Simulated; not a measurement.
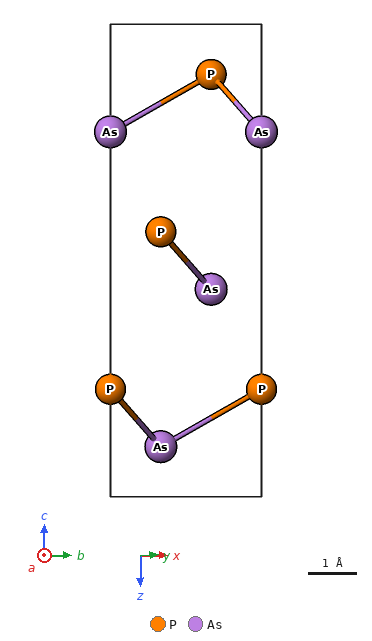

A scan of a crystal of AsP (R3m): the cell is strained along z alone, with the atoms kept at their fractional coordinates. x, y and z are the Cartesian axes of the input. The picture shows the reference cell. A ball-and-stick model of the conventional cell (3 times the calculation's cell), repeated 1 × 1 × 1 with one cell outlined, seen along the a axis. Lengths and directions refer to the drawn axes.

All numbers below come from DFT LDA, scalar-relativistic, plane waves, PAW. Set-up: plane-wave cutoff 420 eV; k-point mesh 15 × 15 × 15; occupations gaussian; smearing width 0.15 eV; no spin polarisation. Energies (free energies at the smearing named) are counted from the cell as listed in its source, which wasn't relaxed.

```
CELL_PARAMETERS angstrom
1.84263 1.06384 3.32627
-1.84263 1.06384 3.32627
0.00000 -2.12769 3.32627
ATOMIC_POSITIONS crystal
P 0.77252 0.77252 0.77252
As 0.22748 0.22748 0.22748
```

Q: Give the energy at each point (the strain: −0.1500, −0.0750, 0.0000, 0.0375, 0.1125).

A:
| strain | E − E(ref) (meV/atom) |
| --- | --- |
| −0.1500 | 68.0 |
| −0.0750 | −6.7 |
| 0.0000 | 0.0 |
| 0.0375 | 26.7 |
| 0.1125 | 110.5 |

Of the computed points the lowest is at the strain −0.075, −6.7 meV/atom. The unrelaxed reference is under a pressure of −5.0 GPa, which tilts the curve. The distortion keeps the space group R3m. At the strain −0.15 the cell of the drawing goes c 9.979 → 8.482 Å.

Run times: 5 of the runs behind this (LDA single point; inputs of 2 atoms) took 15 to 22 s of wall time each (median 20 s), on one thread (processor not recorded). Launch command: `dft run input.yaml --threads 1 --pin off --max-ram 1228MiB --backend cpu --events-out ev --progress --plain --runs-dir out`. The program was a development build.
